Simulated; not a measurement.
Fe₁₃Co₃: band-structure calculation (part 2 of 2)

The same run, continued: Fe₁₃Co₃ (16 atoms in the cell); DFT r2SCAN, scalar-relativistic, plane waves, PAW, spin-polarised; cutoff 500 eV, 6×6×6 k-mesh, Gaussian smearing of 0.1 eV, collinear spins. The structure derives from a Materials Project entry.

Geometry of the input (Å; fractional positions):
```
5.6930  0.0000  0.0000
0.0000  5.6930  0.0000
0.0000  0.0000  5.6990
Fe 0.5000  0.0000  0.5000
Fe 0.7485  0.2515  0.7520
Fe 0.2515  0.7485  0.2480
Fe 0.2515  0.7485  0.7520
Fe 0.2515  0.2515  0.7520
Fe 0.0000  0.0000  0.5000
Fe 0.7485  0.2515  0.2480
Fe 0.7485  0.7485  0.7520
Fe 0.7485  0.7485  0.2480
Fe 0.0000  0.5000  0.5000
Fe 0.5000  0.0000  0.0000
Fe 0.2515  0.2515  0.2480
Fe 0.0000  0.5000  0.0000
Co 0.0000  0.0000  0.0000
Co 0.5000  0.5000  0.5000
Co 0.5000  0.5000  0.0000
```

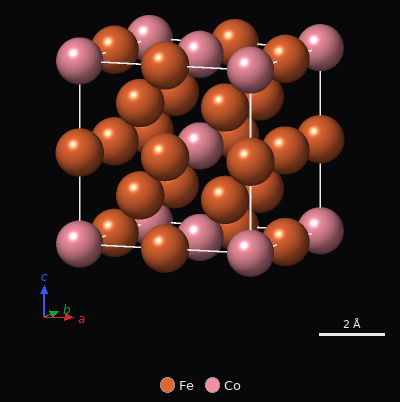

**Figure 1.** The input geometry (spheres-only view of the cell of the calculation, seen slightly off an axis). An atom can appear more than once, as a periodic image.

The program's output, continued
```
  k-point 1 ↑: bands = ["-82.2043", "-82.1372", "-82.1340", "-74.2661", "-74.2558", "-74.2547", "-74.2547", "-74.2505", "-74.2505", "-74.2499", "-74.2459", "-74.0097", "-73.9906", "-73.9872", "-73.7873", "-73.7852", "-44.0101", "-44.0101", "-43.9827", "-43.9725", "-43.9372", "-43.9339", "-43.9339", "-43.9226", "-43.9226", "-39.0667", "-39.0572", "-39.0501", "-39.0501", "-39.0272", "-39.0272", "-39.0138", "-39.0138", "-39.0042", "-38.9935", "-38.9919", "-38.9634", "-38.9441", "-38.9378", "-38.9338",
      "-38.9338", "-38.9111", "-38.9099", "-38.9099", "-38.8962", "-38.8678", "-38.8678", "-38.8397", "-38.8354", "-38.6794", "-38.6794", "-38.6780", "-38.6587", "-38.6587", "-38.6579", "-38.6362", "-38.6362", "-38.6243", "-38.4757", "-38.4757", "-38.4555", "-38.4555", "-38.4528", "-38.4262", "9.3830", "12.2554", "12.4737", "12.5222", "12.5521", "12.5903", "12.5991", "12.5991", "12.6257", "12.6488", "12.9675", "12.9675", "12.9713", "13.0503", "13.2456", "13.7984",
      "13.8645", "13.8645", "13.8950", "13.8989", "13.9327", "13.9327", "13.9465", "13.9465", "14.0020", "14.0846", "14.1629", "14.1885", "14.1885", "14.3858", "14.4302", "14.4302", "14.6980", "14.8994", "14.8994", "14.9269", "15.0573", "15.0573", "15.0751", "15.1360", "15.1360", "15.2587", "15.3356", "15.4132", "15.5129", "15.5129", "15.6329", "15.6761", "15.6761", "15.7118", "15.7690", "15.8686", "15.9074", "15.9074", "15.9389", "16.0791",
      "16.0791", "16.1025", "16.1288", "16.1655", "16.1775", "16.1906", "16.1937", "16.2029", "16.2353", "16.2417", "16.2786", "16.3049", "16.3148", "16.3355", "16.3355", "16.3481", "16.8090", "16.8090", "16.8211", "17.1396", "17.1554", "17.1554", "17.2750", "17.4178", "17.4178", "17.5002", "17.5597", "17.5597", "17.5660", "17.5774", "18.2629", "18.3652", "18.3652", "18.4440", "18.7405", "19.1791", "19.1791", "24.7522", "24.7522", "24.8511",
      "24.9535", "25.1576", "25.3972", "25.3972", "25.4874", "26.0522", "26.0858", "26.8398", "28.1641", "28.1641"]
  k-point 2 ↑: bands = ["-82.2043", "-82.1369", "-82.1344", "-74.2641", "-74.2579", "-74.2538", "-74.2538", "-74.2514", "-74.2514", "-74.2490", "-74.2467", "-74.0097", "-73.9906", "-73.9872", "-73.7874", "-73.7852", "-44.0101", "-44.0101", "-43.9825", "-43.9665", "-43.9434", "-43.9337", "-43.9337", "-43.9228", "-43.9228", "-39.0695", "-39.0538", "-39.0466", "-39.0466", "-39.0304", "-39.0304", "-39.0010", "-38.9967", "-38.9967", "-38.9939", "-38.9789", "-38.9664", "-38.9414", "-38.9323", "-38.9323",
      "-38.9299", "-38.9281", "-38.9229", "-38.9229", "-38.9054", "-38.8834", "-38.8834", "-38.8388", "-38.8363", "-38.6765", "-38.6765", "-38.6757", "-38.6565", "-38.6545", "-38.6545", "-38.6301", "-38.6301", "-38.6216", "-38.4770", "-38.4770", "-38.4577", "-38.4577", "-38.4569", "-38.4266", "9.8131", "11.3587", "12.6093", "12.6840", "12.7190", "12.7190", "12.7319", "12.7553", "12.8424", "12.9212", "12.9606", "12.9868", "12.9868", "13.0194", "13.1990", "13.3859",
      "13.5894", "13.7436", "13.8251", "13.8251", "13.8772", "13.8772", "14.0674", "14.1130", "14.1130", "14.1824", "14.2200", "14.2987", "14.2987", "14.5231", "14.6932", "14.7099", "14.7099", "14.8242", "14.8242", "14.8406", "14.9141", "14.9141", "15.0098", "15.0098", "15.0359", "15.1037", "15.1667", "15.3339", "15.3339", "15.4438", "15.5353", "15.6185", "15.6188", "15.6755", "15.7039", "15.7039", "15.8747", "15.8834", "15.9873", "15.9873",
      "16.0237", "16.0237", "16.0857", "16.0857", "16.0881", "16.1365", "16.1399", "16.1722", "16.1886", "16.1979", "16.2554", "16.2831", "16.2995", "16.4860", "16.5280", "16.6275", "16.6675", "16.6675", "16.7271", "16.8282", "16.8282", "17.0148", "17.1232", "17.2508", "17.2508", "17.3904", "17.6896", "17.6935", "17.7229", "17.7229", "18.0900", "18.1914", "18.1914", "18.2413", "20.3691", "20.3691", "20.4742", "23.1780", "23.1780", "24.7511",
      "24.9630", "25.0490", "25.5279", "25.5907", "26.4302", "26.6872", "26.6872", "26.7877", "28.9524", "28.9524"]
  k-point 39 ↓: bands = ["-78.9665", "-78.9440", "-78.9351", "-69.8500", "-69.8500", "-69.8495", "-69.8495", "-69.8492", "-69.8462", "-69.8455", "-69.8452", "-69.7144", "-69.7110", "-69.7110", "-69.6416", "-69.6416", "-40.8205", "-40.8205", "-40.8167", "-40.8124", "-40.8053", "-40.8013", "-40.8013", "-40.7909", "-40.7909", "-34.6696", "-34.6660", "-34.6614", "-34.6610", "-34.6606", "-34.6606", "-34.6576", "-34.6576", "-34.6553", "-34.6517", "-34.6469", "-34.6452", "-34.6393", "-34.6393", "-34.6384",
      "-34.5852", "-34.5831", "-34.5811", "-34.5811", "-34.5794", "-34.5778", "-34.5778", "-34.5775", "-34.5775", "-34.3876", "-34.3854", "-34.3786", "-34.3767", "-34.3767", "-34.3655", "-34.3655", "-34.3655", "-34.3590", "-34.3331", "-34.3314", "-34.3121", "-34.3108", "-34.3097", "-34.3097", "12.0900", "12.1137", "12.1371", "12.3128", "12.3128", "12.3292", "12.3292", "12.3463", "15.9595", "16.0048", "16.0348", "16.0348", "16.0722", "16.0722", "16.0731", "16.0838",
      "16.0916", "16.1164", "16.1315", "16.1543", "16.1543", "16.2691", "16.2691", "16.3197", "16.4251", "16.4326", "16.4756", "16.4756", "16.5206", "16.5206", "16.6012", "16.6551", "16.6551", "16.9308", "16.9873", "17.0281", "17.0281", "17.0781", "17.0784", "17.0857", "17.1069", "17.1271", "17.1271", "17.1318", "17.1477", "17.1477", "17.1635", "17.1650", "19.8101", "19.8214", "19.8356", "19.8883", "19.8904", "19.8904", "19.8976", "19.9013",
      "19.9126", "19.9126", "19.9523", "19.9523", "19.9818", "20.0151", "20.0242", "20.4410", "20.4410", "20.4412", "20.4678", "20.4699", "20.5342", "20.5342", "20.5383", "20.5387", "20.5971", "20.5992", "20.6021", "20.6021", "20.6269", "20.6269", "20.6476", "20.6617", "20.6617", "20.7045", "20.7045", "20.7159", "20.7180", "20.7180", "20.7491", "20.7874", "25.9836", "26.1613", "26.1723", "26.1723", "26.1784", "26.1937", "26.1937", "26.2497",
      "26.3196", "26.3274", "26.3589", "26.4335", "26.4335", "26.4616", "26.4616", "26.5645", "28.3202", "28.3636"]
--- Löwdin populations: 16 sites ---
  site symbol       q [e]    m [muB]
     0     Fe     15.7590     2.7840
     1     Fe     15.7229     2.8665
     2     Fe     15.7229     2.8665
     3     Fe     15.7229     2.8665
     4     Fe     15.7229     2.8665
     5     Fe     15.7521     2.7935
     6     Fe     15.7229     2.8665
     7     Fe     15.7229     2.8665
     8     Fe     15.7229     2.8665
     9     Fe     15.7590     2.7840
    10     Fe     15.7948     2.7001
    11     Fe     15.7229     2.8665
    12     Fe     15.7948     2.7001
    13     Co     16.7166     1.8891
    14     Co     16.7327     1.8663
    15     Co     16.7357     1.8631
  spilling = 0.016108 (of n_electrons = 259.000000)
```

File populations.tsv
```
# site	symbol	l	j	q_up	q_dn
# orbitals = lowdin
# n_electrons = 259.000000
# spilling = 0.016108
0	Fe	0_3S	-	0.992987	0.993371
0	Fe	0_4S	-	0.440612	0.513732
0	Fe	1_3P	-	2.998480	2.998039
0	Fe	2_3D	-	4.839384	1.982349
1	Fe	0_3S	-	0.993036	0.993585
1	Fe	0_4S	-	0.445127	0.514019
1	Fe	1_3P	-	2.998513	2.998242
1	Fe	2_3D	-	4.858038	1.922347
2	Fe	0_3S	-	0.993036	0.993585
2	Fe	0_4S	-	0.445127	0.514019
2	Fe	1_3P	-	2.998513	2.998242
2	Fe	2_3D	-	4.858038	1.922347
3	Fe	0_3S	-	0.993036	0.993585
3	Fe	0_4S	-	0.445127	0.514019
3	Fe	1_3P	-	2.998513	2.998242
3	Fe	2_3D	-	4.858038	1.922347
4	Fe	0_3S	-	0.993036	0.993585
4	Fe	0_4S	-	0.445127	0.514019
4	Fe	1_3P	-	2.998513	2.998242
4	Fe	2_3D	-	4.858038	1.922347
5	Fe	0_3S	-	0.993153	0.993483
5	Fe	0_4S	-	0.436551	0.512026
5	Fe	1_3P	-	2.998537	2.998011
5	Fe	2_3D	-	4.844569	1.975777
6	Fe	0_3S	-	0.993036	0.993585
6	Fe	0_4S	-	0.445127	0.514019
6	Fe	1_3P	-	2.998513	2.998242
6	Fe	2_3D	-	4.858038	1.922347
7	Fe	0_3S	-	0.993036	0.993585
7	Fe	0_4S	-	0.445127	0.514019
7	Fe	1_3P	-	2.998513	2.998242
7	Fe	2_3D	-	4.858038	1.922347
8	Fe	0_3S	-	0.993036	0.993585
8	Fe	0_4S	-	0.445127	0.514019
8	Fe	1_3P	-	2.998513	2.998242
8	Fe	2_3D	-	4.858038	1.922347
9	Fe	0_3S	-	0.992987	0.993371
9	Fe	0_4S	-	0.440612	0.513732
9	Fe	1_3P	-	2.998480	2.998039
9	Fe	2_3D	-	4.839384	1.982349
10	Fe	0_3S	-	0.992819	0.993216
10	Fe	0_4S	-	0.440295	0.510611
10	Fe	1_3P	-	2.998434	2.997837
10	Fe	2_3D	-	4.815884	2.045700
11	Fe	0_3S	-	0.993036	0.993585
11	Fe	0_4S	-	0.445127	0.514019
11	Fe	1_3P	-	2.998513	2.998242
11	Fe	2_3D	-	4.858038	1.922347
12	Fe	0_3S	-	0.992819	0.993216
12	Fe	0_4S	-	0.440295	0.510611
12	Fe	1_3P	-	2.998434	2.997837
12	Fe	2_3D	-	4.815884	2.045700
13	Co	0_3S	-	0.993521	0.993700
13	Co	0_4S	-	0.438065	0.525926
13	Co	1_3P	-	2.998797	2.998378
13	Co	2_3D	-	4.872480	2.895738
14	Co	0_3S	-	0.993465	0.993664
14	Co	0_4S	-	0.441669	0.524767
14	Co	1_3P	-	2.998784	2.998287
14	Co	2_3D	-	4.865569	2.916492
15	Co	0_3S	-	0.993241	0.993497
15	Co	0_4S	-	0.444171	0.526493
15	Co	1_3P	-	2.998736	2.998270
15	Co	2_3D	-	4.863261	2.918080
```

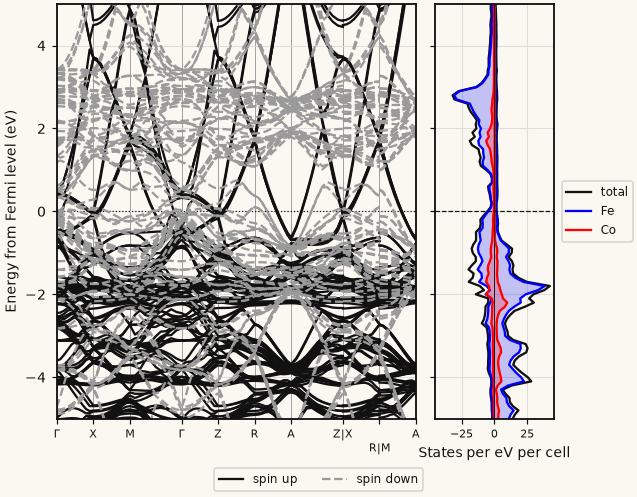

**Figure 2.** Band structure along Γ–X–M–Γ–Z–R–A–Z|X–R|M–A and density of states (projected on Löwdin-orthogonalised atomic shells), with energies from the Fermi level. Bands cross the Fermi level: a metal at this level of theory.

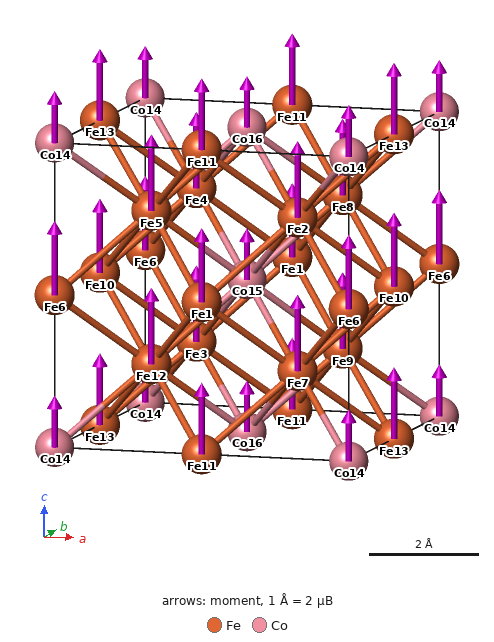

**Figure 3.** Magnetic moments of the sites as pink arrows (ball-and-stick view of the cell of the calculation, seen slightly off an axis; atoms are numbered from 1 in the order of the input); small moments hardly show. The run is collinear, so the axis drawn is arbitrary. Site moments: Fe2, Fe3, Fe4, Fe5, Fe7, Fe8 and 2 more (2.86 μB); Fe6 (2.78 μB); Fe1, Fe10 (2.77 μB); Fe11, Fe13 (2.68 μB); Co14 (1.94 μB); Co15 (1.92 μB); Co16 (1.91 μB). They are counted near the atoms and needn't add up to the moment of the cell.

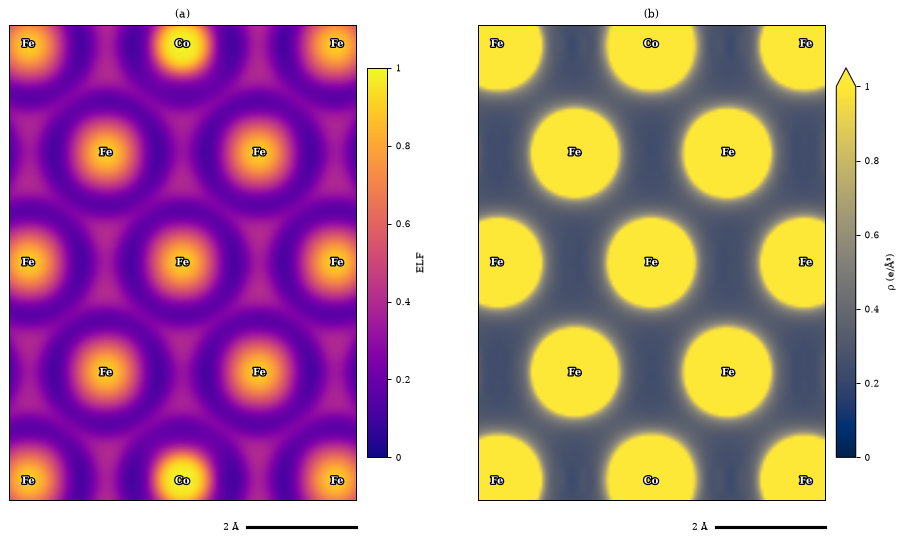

**Figure 4.** (a) ELF; (b) valence charge density (pseudo) on the (011) plane of the conventional cell. The section cuts through Fe and Co sites. Fe–Co (2.45 Å): the density is about 0.35 e/Å³ at the midpoint; the ELF is about 0.25 at the midpoint (no localised pair between them). Fe–Fe (2.47 Å): the density is about 0.34 e/Å³ at the midpoint; the ELF is about 0.25 at the midpoint (no localised pair between them). Away from the nuclei the density in this plane falls to 0.23 e/Å³ at its lowest. The strong features right at Fe and Co lie inside the PAW spheres (semicore, d or f shells) and say nothing about bonding. The plotted fields are those of the smooth pseudo-waves, so they aren't physical inside the PAW spheres.

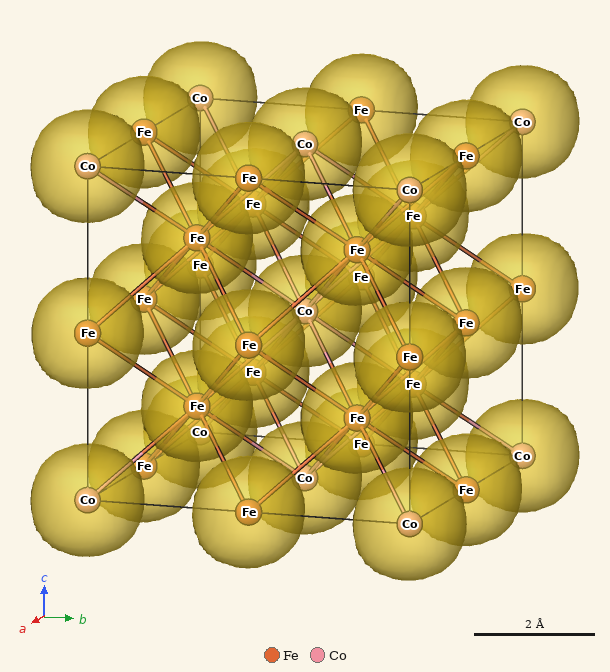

**Figure 5.** Isosurface of the valence charge density (pseudo) at 0.5 e/Å³ (yellow), seen slightly off an axis. Sticks mark near contacts. The outline is the cell set on symmetry axes. At this value the density breaks into separate islands; it holds about 85 % of the electrons treated as valence (semicore included). It is pinched off along the Fe–Co (2.45 Å) and Fe–Fe (2.46 Å) contacts. On the grid the lowest density along these lines, outside the cores, is 0.35 e/Å³ (Fe–Co, 2.45 Å) and 0.35 e/Å³ (Fe–Fe, 2.46 Å).

Summary

```csv
quantity,value
outcome,converged
space group (tolerance 0.01 Å),P4/mmm (123)
electrons treated,259
free energy,−73712.8028 eV
Fermi energy,18.012 eV
gap on the k-point mesh,none (metallic)
net moment of the cell,39.96 μB
integrated absolute moment,45.07 μB
pressure,0.00 GPa
largest force (length of the vector),under 0.001 eV/Å
wall time,4.1 min (CPU time 16 min)
peak memory,3.8 GiB
```

Remarks

The electronic state found may not be the lowest one. Notes on the run: no lower state was ruled out.

Hardware used: 4 threads of virtual AMD Turin (Zen 5). The host was shared with other jobs. The program was a development build.
